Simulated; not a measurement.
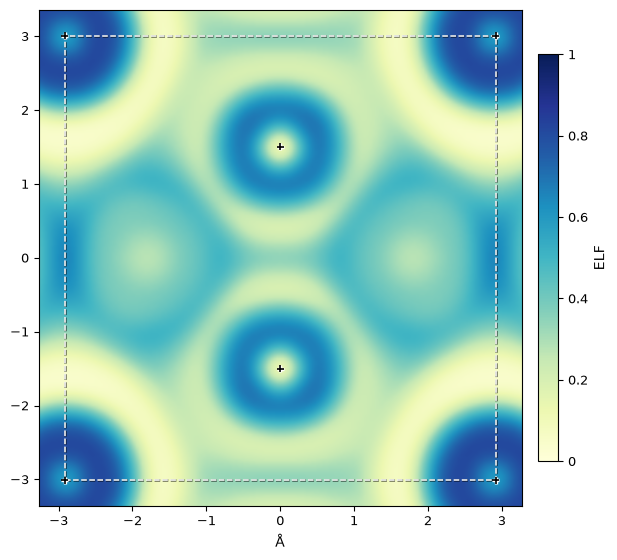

The ELF on a plane through atoms (crosses mark nuclei in the plane).

These are results of DFT PBE, scalar-relativistic, plane waves, PAW, not measurements.

Candidates:
A. ZnSe, a = 9.93 Å, b = 9.93 Å, c = 9.93 Å, α = 109.47°, β = 109.47°, γ = 109.47°. Space group F-43m; a structure from a database of computed crystals, not necessarily the ambient phase.
B. YbGe2Ru2, a = 5.84 Å, b = 5.84 Å, c = 6.02 Å, α = 90.00°, β = 90.00°, γ = 117.96°. Space group I4/mmm; a generated structure, not necessarily the stable one; computed without spin polarisation; no Hubbard U on the f states and no spin–orbit coupling.
C. LaNbO4, a = 7.02 Å, b = 7.02 Å, c = 7.68 Å, α = 90.00°, β = 90.00°, γ = 113.61°. Space group I4₁/a; a generated structure, not necessarily the stable one.

Which candidate gave the map?

Answer. Candidate B: YbGe2Ru2 on the (100) plane of the calculation cell, which holds Yb and Ru. Yb–Ru (3.28 Å): the ELF is about 0.20 at the midpoint; no localised pair shows between them.

Time and hardware: 3 timed runs behind this (PBE single point; inputs of 10 to 32 atoms) took 3.4 to 7.8 s of wall time each, on 8 threads of various Arm Neoverse and Intel Xeon processors. The hosts were shared with other jobs. The program was a development build.
